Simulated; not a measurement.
## Electronic structure of NiSb2 in real space

```
Ni Sb
1.0
     5.20425    0.00000    0.00000
     0.00000    6.30553    0.00000
     0.00000    0.00000    3.86376
Ni Sb
2 4
Direct
  0.00000 0.00000 0.00000
  0.50000 0.50000 0.50000
  0.21935 0.35994 0.00000
  0.78065 0.64006 0.00000
  0.71935 0.14006 0.50000
  0.28065 0.85994 0.50000
```

Space group Pnnm; computed without spin polarisation.

The calculation used an electronic-structure code, DFT r2SCAN, scalar-relativistic, plane waves, PAW.

Core electrons are frozen (PAW), and the valence fields are smoothed inside the atomic spheres.

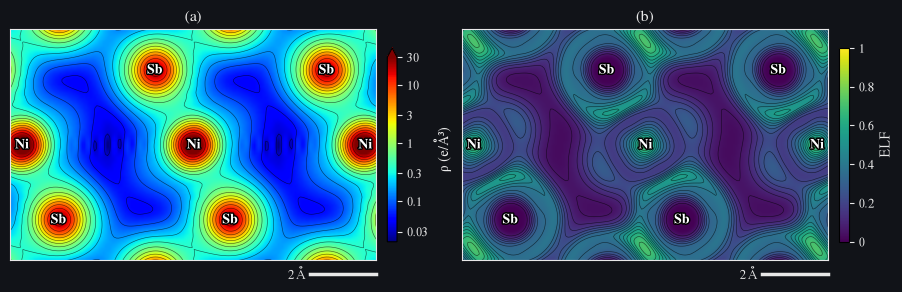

Figure 1. (a) valence pseudo-density; (b) ELF on the (001) plane of the conventional cell.

### What do the fields say about this system?

- The section cuts through Ni and Sb sites.
- Ni–Sb (2.54 Å): ρ is about 0.44 e/Å³ halfway; the ELF reaches about 0.55 near the midpoint.
- Between the atoms the lowest density in this plane is 0.02 e/Å³.
- The features right at Ni lie inside the PAW spheres, where the map follows smoothed inner orbitals and isn't to be read closely.

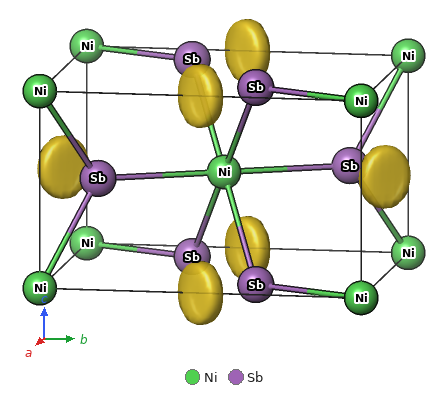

Figure 2. Isosurface of the electron localisation function at 0.6 (yellow), seen slightly off an axis. Only the valence region is drawn (cores and ρ < 0.01 e/Å³ removed). Sticks mark near contacts.

### Describe the localisation domains.

The ELF exceeds this value in two regions between bonded Sb–Sb atoms, counted in one cell of 6 atoms. Any copies at cell faces, edges or corners count once.


 Sb–Sb (2.89 Å): the ELF peaks at about 0.70 between the atoms.

### Metal or insulator at this level of theory?

It has no gap at the Fermi level in this calculation.

Cost: the r2SCAN cell relaxation behind this (6 atoms in its input) took 64 s of wall time on 8 threads (processor not recorded). Launch command: `dft run input.yaml --threads 8 --pin off --max-ram 22528MiB --backend cpu --events-out ev --progress --plain --runs-dir out`. The program was a development build.
